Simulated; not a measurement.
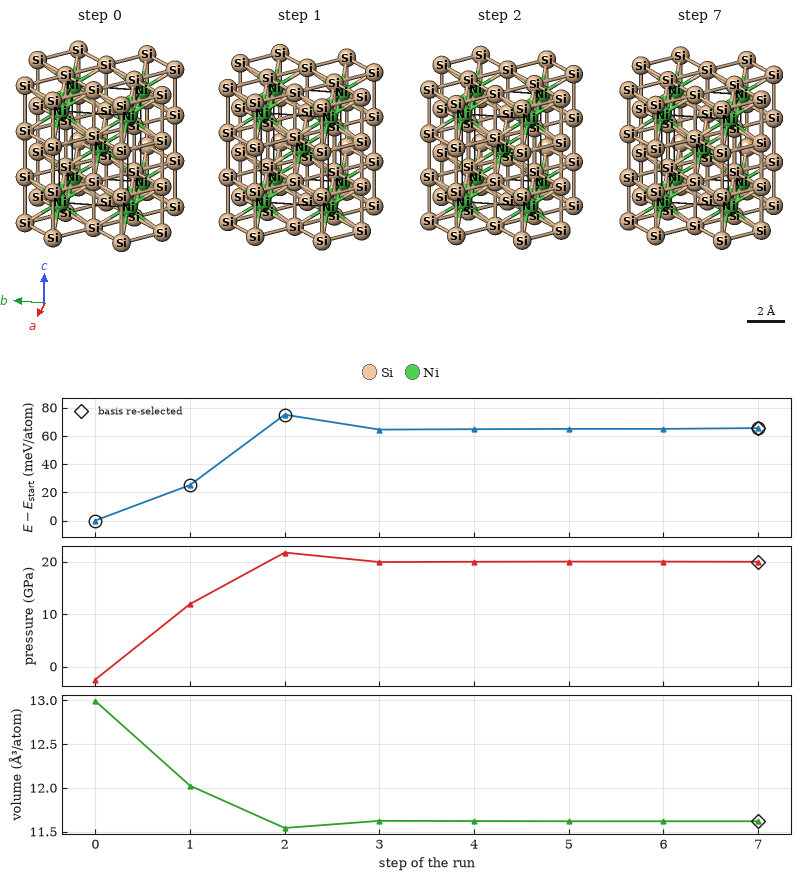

Frames of a relaxation of solid Si$_{2}$Ni (set up in Fm-3m), marked on the history of the run. A ball-and-stick model of the reduced cell, seen from a free direction. Lengths and directions refer to the drawn axes.

The start goes back to a measured structure.

Theory: DFT, PAW plane waves, LDA, spin-orbit.

Input file:
```yaml
crystal:
  lattice:
    - [2.69109524, 5.38219049, 2.69109524]
    - [2.69109524, 0.0, 2.69109524]
    - [-2.69109524, 0.0, 2.69109524]
  atoms:
    - { symbol: Si, position: [0.25, 0.25, 0.0] }
    - { symbol: Si, position: [0.75, 0.25, 0.5] }
    - { symbol: Si, position: [0.25, 0.75, 0.5] }
    - { symbol: Si, position: [0.75, 0.75, 0.0] }
    - { symbol: Ni, position: [0.0, 0.0, 0.0], spin: 2, spin_axis: [-0.70711, 0.0, 0.70711] }
    - { symbol: Ni, position: [0.5, 0.0, 0.5], spin: 2, spin_axis: [-0.70711, 0.0, 0.70711] }
  symmetry: { tolerance: 0.0003 }
kpoints:
  mp_grid: { grid: [6, 6, 6], shift: [0, 0, 0] }
magnetization:
  noncollinear: true
  spin_orbit: true
scf:
  occupations: { method: fermi_dirac }
  lower_state_search: "off"
hamiltonian:
  pseudopotentials: { kind: paw_fr }
  xc: lda
basis:
  ecutwfc: 420
  fft_grid_basis: typed
relax:
  max_steps: 80
  cell: { p_target: 20.0 }
  f_tol: 0.03
output:
  forces: true
  stress: true
  eigenvalues: true
  bader: true
  populations: true
  elf: true
  write_potential: true
  volumetric_format: npy
  dos:
    e_range: [-12, 8]
    de: 0.05
    projected: { site_lists: { Ni: [Ni], Si: [Si] } }
    method: { smearing: { sigma: 0.1, scheme: gaussian } }
checkpoint:
  read: saved_state
```

Command:
```bash
dft run input.yaml --threads 2 --pin off --max-ram 3584MiB --backend cpu --events-out ev --progress --plain --runs-dir out
```

What happens along the run?

No atom moves by more than 0.005 Å relative to the cell. Cell: a = b 3.806 → 3.686 Å (−3.2 %), c 5.382 → 5.132 Å (−4.6 %). Volume −10.6 %. Among the contacts that change: Si1–Si4 2.691 → 2.566 Å, Si1–Ni5 2.331 → 2.245 Å, Si1–Si3 2.691 → 2.606 Å. The space group (tolerance 0.01 Å) goes from Fm-3m (No. 225) to I4/mmm (No. 139). Over 6 accepted moves (7 points after the start) the energy rises by 65.5 meV per atom. With the target pressure of 20 GPa, the enthalpy E + pV changes by −106 meV per atom. All forces vanish by symmetry, so only the cell relaxes. Pressure: −2.47 GPa at the start and 19.97 GPa at the end. The SCF was repeated once at an unchanged geometry on a basis and grid sized afresh for the cell, which shifted the energy by 0.6 meV per atom at most. The program noted that the starting moments weren't kept. The run took 9.5 min on 2 threads of Arm Neoverse V2 (shared host), peak memory 0.94 GiB. Energy changes below include the shifts from bases selected anew. From step 0 to 1: volume −7.4 %, energy +25.1 meV per atom. From step 1 to 2: volume −4.0 %, energy +49.9 meV per atom. From step 2 to 7: volume +0.7 %, energy −9.5 meV per atom.
